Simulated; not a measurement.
# Si: single-point calculation

System: Si (8 atoms in the cell).
Method: DFT PBE, scalar-relativistic, plane waves, PAW, PAW set soft_1, no spin polarisation.

The structure derives from a Materials Project entry. Figures and captions count atoms from 1; the log counts them from 0 in places.

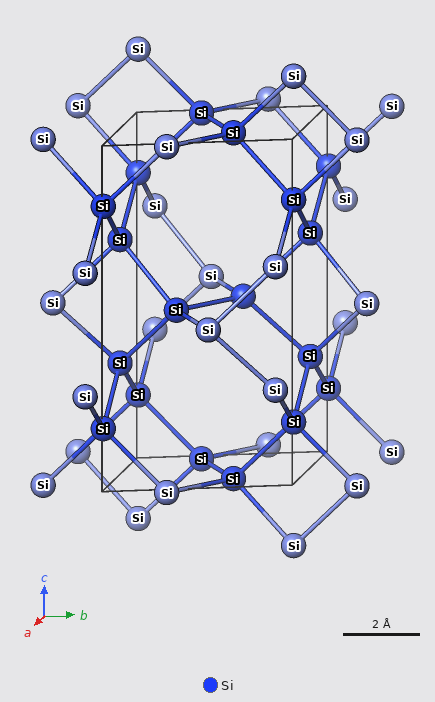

**Figure 1.** The structure as given in the input (ball-and-stick view of the cell of the calculation, seen slightly off an axis; neighbours outside the cell are drawn fainter). An atom can appear more than once, as a periodic image. Near neighbours in the periodic cell (some may lie outside the picture): Si has 4 Si at 2.29 to 2.46 Å.

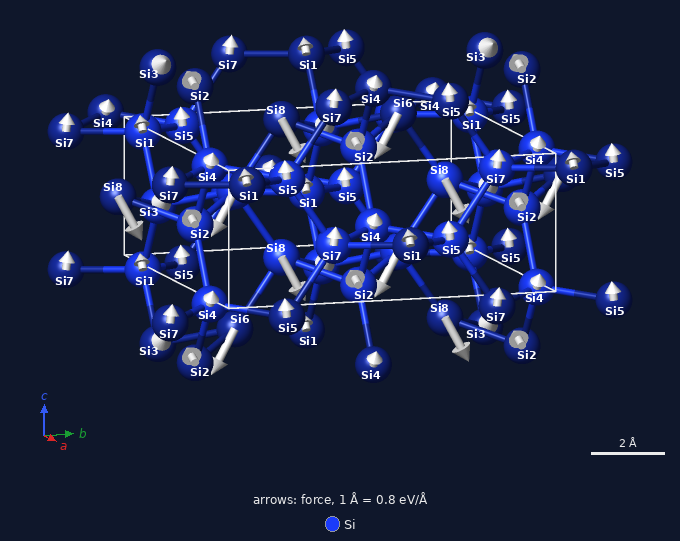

**Figure 2.** Forces on the atoms as white arrows (ball-and-stick view of the cell 2 times as large as that of the calculation, set on its symmetry axes, seen slightly off an axis; neighbours outside the cell are drawn fainter; atoms are numbered from 1 in the order of the input). The largest act on Si6, Si8 (1.16 eV/Å); Si2, Si3 (0.66 eV/Å); Si5, Si7 (0.43 eV/Å); Si1, Si4 (0.41 eV/Å). The geometry is not a stationary point of this energy.

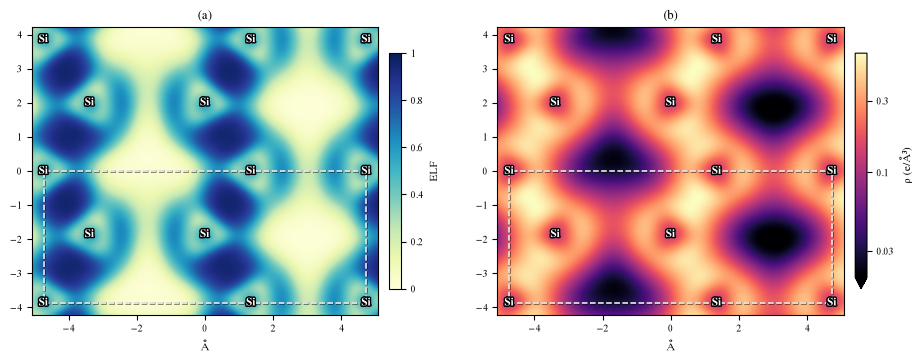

**Figure 3.** (a) ELF; (b) valence pseudo-density on the (010) plane of the conventional cell. Atoms in the plane: Si. Si–Si (2.29 Å): ρ at the midpoint is about 0.62 e/Å³, a local maximum along the line; the ELF peaks at about 0.95 between the atoms, which marks a shared electron pair. Away from the nuclei the density in this plane falls to 0.02 e/Å³ at its lowest. In a PAW calculation such maps are meaningful between the atoms, not at the nuclei.

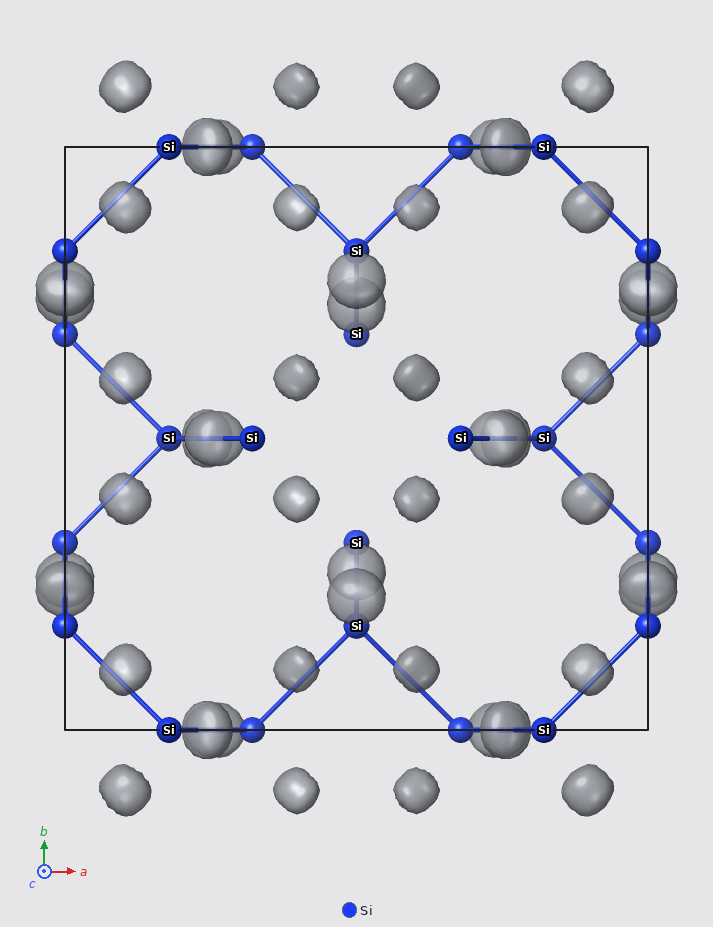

**Figure 4.** Isosurface of the electron localisation function at 0.9 (grey), seen along the c axis. Core shells and regions of very low density are left out. Sticks mark near contacts. The outline is the cell set on symmetry axes. Values along some short contacts: Si–Si (2.29 Å): the ELF peaks at about 0.95 between the atoms, which marks localised, shared-pair bonding. Si–Si (2.36 Å): the ELF peaks at about 0.95 between the atoms, which marks a shared electron pair.

The input that produced these results follows, with the program's output.

The input:
```yaml
crystal:
  lattice:
    - [0.0, 0.0, 3.8608359371]
    - [3.3455832253, -3.3455832253, -1.9304179686]
    - [6.6911664507, 6.6911664507, 0.0]
  atoms:
    - { symbol: Si, position: [-0.0370923179, 0.0, 0.1786105076] }
    - { symbol: Si, position: [0.4830107658, 0.0, 0.6786105076] }
    - { symbol: Si, position: [0.4830107658, 0.0, 0.3213894924] }
    - { symbol: Si, position: [-0.0370923179, 0.0, 0.8213894924] }
    - { symbol: Si, position: [0.7380914695, 0.6427789847, 0.0] }
    - { symbol: Si, position: [0.4587690673, 0.6427789847, 0.5] }
    - { symbol: Si, position: [0.0953124848, 0.3572210153, 0.0] }
    - { symbol: Si, position: [0.8159900826, 0.3572210153, 0.5] }
basis:
  ecutwfc: 420
kpoints:
  mp_grid: { grid: [10, 10, 4] }
hamiltonian:
  xc: pbe
  pseudopotentials: { kind: paw, paw: { folder: soft_1 } }
scf:
  occupations: { method: gaussian, width: 0.05 }
output:
  forces: true
  stress: true
  eigenvalues: true
  write_density: true
  write_potential: true
  elf: true
  volumetric_format: npy
```

Command:
```bash
dft run input.yaml --threads 2 --pin off --max-ram 4096MiB --backend cpu --events-out ev --progress --plain --runs-dir out
```

The program's output:
```
Engine: dft, aarch64-unknown-linux-gnu
Pseudopotentials: kind: paw
Pseudopotential: Si, paw, valence charge 4, recommended cutoff 420 eV (normal), [file]
Functional definition: PBE
  parameter kappa = 0.804
  parameter beta = 0.06672455060314922
  exchange = pbe_x(kappa = kappa, mu = beta*pi^2/3)
  correlation = pbe_c(beta = beta)
Crystal: 8 atoms, lattice volume = 172.856 Å³
Basis set: ecut = 420 eV, 3399 PW (Γ), exchange–correlation on 54×72×128 points (8 copies of the dense FFT grid, shifted against one another)
Bands: 24, of which v1, the nominal top of the filled ones, is band 16 counted from 1 (15 counted from 0)
Symmetry: 4 space group operations
Space group: Amm2 (ITA 38), of the structure as read, at distance tolerance 5.6e-5 Å
k-points: 93 of 400 (time reversal used)
Non-local potential: Si, projectors of the file, l = 0: 2, l = 1: 2, l = 2: 1
PAW form: soft (Blöchl's): semilocal exchange-correlation on the pseudo side does not see the compensation charge
PAW one-centre angular grid: Si, 110 points (default); XC on 64 Gauss nodes
Initial density: superposition of atomic densities (chi_scale 0.1, normalization cell)
Initial wavefunctions: pseudopotential atomic-orbital guess
Functional: x = pbe(κ = 0.804, μ = 0.2195149727645171), c = pbe(β = 0.06672455060314922)
SCF iter   1: F=—  HF=-5085.783497 eV  |F-HF|=—  |Δ(HF+E_count)|=         —  Δρ=4.30e-2  dr2=3.33e0  ethr=3.10e-3  ⟨swp⟩=8.6  Hψ=15010  notcnv=0  defer=1
preconditioner: auto → Kerker (q_TF=auto, 2.060 Å⁻¹)  [metal: Δε(μ)=0.023 eV  Ē_g=7.690 eV  σ=0.050 eV  W_gap=0.25  n_scr=28 (ndim 8)  ℏωp=16.0 eV  f_vac=0.000  D(μ)=0.36/eV (n_scr^D=0)]
SCF iter   2: F=—  HF=-5085.274181 eV  |F-HF|=—  |Δ(HF+E_count)|=   5.09e-1  Δρ=2.61e-2  dr2=1.35e0  ethr=3.10e-3  ⟨swp⟩=1.0  Hψ=2979  notcnv=0  defer=13
SCF iter   3: F=—  HF=-5084.935500 eV  |F-HF|=—  |Δ(HF+E_count)|=   3.39e-1  Δρ=3.53e-3  dr2=3.28e-2  ethr=3.10e-3  ⟨swp⟩=2.8  Hψ=3846  notcnv=0  defer=13
SCF iter   4: F=—  HF=-5084.953883 eV  |F-HF|=—  |Δ(HF+E_count)|=   1.84e-2  Δρ=8.75e-4  dr2=3.60e-3  ethr=1.02e-4  ⟨swp⟩=2.5  Hψ=3999  notcnv=0  defer=243
SCF iter   5: F=—  HF=-5084.956266 eV  |F-HF|=—  |Δ(HF+E_count)|=   2.38e-3  Δρ=2.55e-4  dr2=2.15e-4  ethr=1.12e-5  ⟨swp⟩=2.0  Hψ=3406  notcnv=0  defer=243
SCF iter   6: F=—  HF=-5084.956565 eV  |F-HF|=—  |Δ(HF+E_count)|=   2.99e-4  Δρ=6.75e-5  dr2=1.96e-5  ethr=6.73e-7  ⟨swp⟩=2.0  Hψ=3462  notcnv=0  defer=243
SCF iter   7: F=—  HF=-5084.956625 eV  |F-HF|=—  |Δ(HF+E_count)|=   5.98e-5  Δρ=1.49e-5  dr2=9.36e-7  ethr=6.12e-8  ⟨swp⟩=2.0  Hψ=3576  notcnv=0  defer=243
SCF iter   8: F=-5084.956626 eV  HF=-5084.956625 eV  |F-HF|=1.37e-7  |Δ(HF+E_count)|=   8.59e-7  Δρ=4.84e-6  dr2=5.84e-8  ethr=3.13e-10  ⟨swp⟩=18.0  Hψ=20692  notcnv=0
SCF 1 converged in 8 iterations: F = -5084.956626 eV  dr2 = 5.84e-8
  greatest PAW one-centre occupation: 0.634 electrons in one spin orbital (limit 2), on the Si atom at site 5 (counted from 0), in its partial waves of l = 0
SCF converged after 8 iterations
Free energy (F): -5084.956626 eV
Harris-Foulkes:  -5084.956625 eV  (|F-HF|=1.37e-7)
Internal energy: -5084.956100 eV  (E = F + TS)
E sigma→0 (E₀):  -5084.956363 eV
Entropy (-TS):   -0.000525 eV (-0.066 meV/atom)
Fermi energy:    5.651463 eV
--- Per-component energies (eV) ---
  E_band       = 17.411984
  E_kinetic    = 319.438409
  E_local      = -248.265453  (includes V_loc(G=0)·N_el)
  E_nonlocal   = 180.721757
  E_hartree    = 77.673457
  E_xc         = -448.663707
  E_vxc        = -377.938929  (∫ρ·V_xc dr)
  E_paw        = -4091.596821  (= ΣΔE_a)
  E_vpaw       = -11.890617  (= ΣTr[D̂ρ^β])
  E_aug_tail   = 0.000305  (compensation charges beyond the density's cutoff)
  E_ewald      = -874.264047
  E_smearing   = -0.000525  (= −TS)
  E_closure    = 0.000000  (closes the sum)
  Σ components = -5084.956626   (vs F -5084.956626, Δ=0.00e0)
--- Forces (eV/Å), atoms counted from 1 ---
  atom   1  Si    -0.15848390    -0.15848390     0.33861810
  atom   2  Si    -0.43112841    -0.43112841     0.24713798
  atom   3  Si     0.43112841     0.43112841     0.24713798
  atom   4  Si     0.15848390     0.15848390     0.33861810
  atom   5  Si     0.03638667    -0.03638667     0.42815337
  atom   6  Si     0.39320704    -0.39320704    -1.01390474
  atom   7  Si    -0.03638667     0.03638667     0.42815337
  atom   8  Si    -0.39320704     0.39320704    -1.01390474
  max |Σ_I F_I| component: 9.42e-6 eV/Å
--- Stress (GPa, compression-positive) ---
       -1.173535       0.293404       0.000000
        0.293404      -1.173535      -0.000000
        0.000000      -0.000000      -1.160822
  P = ⅓ Tr σ = -1.1693 GPa (-11.693 kbar)
--- Band table (eV; the first three rows and the last of 93) ---
  k-point 0: bands = ["-6.2504", "-5.2407", "-4.3745", "-2.1737", "0.2017", "0.2361", "0.4375", "0.8608", "2.0850", "2.9397", "3.7519", "3.7931", "4.0615", "4.1483", "4.2557", "5.3609", "6.4787", "7.0716", "7.0729", "7.6356", "7.7344", "7.8292", "7.8636", "7.9432"]
  k-point 1: bands = ["-6.1658", "-5.5334", "-3.9497", "-2.4965", "0.2421", "0.2661", "0.3962", "0.7305", "2.4913", "3.2242", "3.7049", "3.8152", "4.0629", "4.1464", "4.1872", "4.8088", "6.5164", "6.7287", "7.1690", "7.4592", "7.7012", "7.7191", "7.9851", "8.0617"]
  k-point 2: bands = ["-5.9397", "-5.8918", "-3.2245", "-3.1860", "0.2899", "0.3207", "0.3927", "0.5460", "3.2472", "3.2672", "3.8102", "3.9762", "3.9991", "4.0136", "4.0999", "4.1667", "6.3779", "6.3990", "7.1472", "7.4177", "7.5341", "7.7352", "8.3035", "8.6194"]
  k-point 92: bands = ["-4.3420", "-4.1803", "-2.2341", "-2.2048", "-1.9958", "-1.9854", "-0.6587", "-0.5242", "1.2926", "1.3570", "2.9888", "3.0479", "3.2609", "3.4280", "3.7014", "3.7407", "6.6246", "6.8049", "7.4953", "7.5495", "8.2279", "8.3139", "9.1667", "9.2060"]
```

Results in brief:

| quantity | value |
| --- | --- |
| outcome | converged |
| space group (tolerance 0.01 Å) | Amm2 (38) |
| electrons treated | 32 |
| free energy | −5084.9566 eV |
| Fermi energy | 5.651 eV |
| gap on the k-point mesh | none (metallic) |
| pressure | −1.17 GPa |
| largest force (length of the vector) | 1.156 eV/Å |
| hardware | 2 threads of Arm Neoverse N1, 98 GiB of memory available, shared host |
| wall time | 43 s (CPU time 85 s) |
| peak memory | 0.56 GiB |
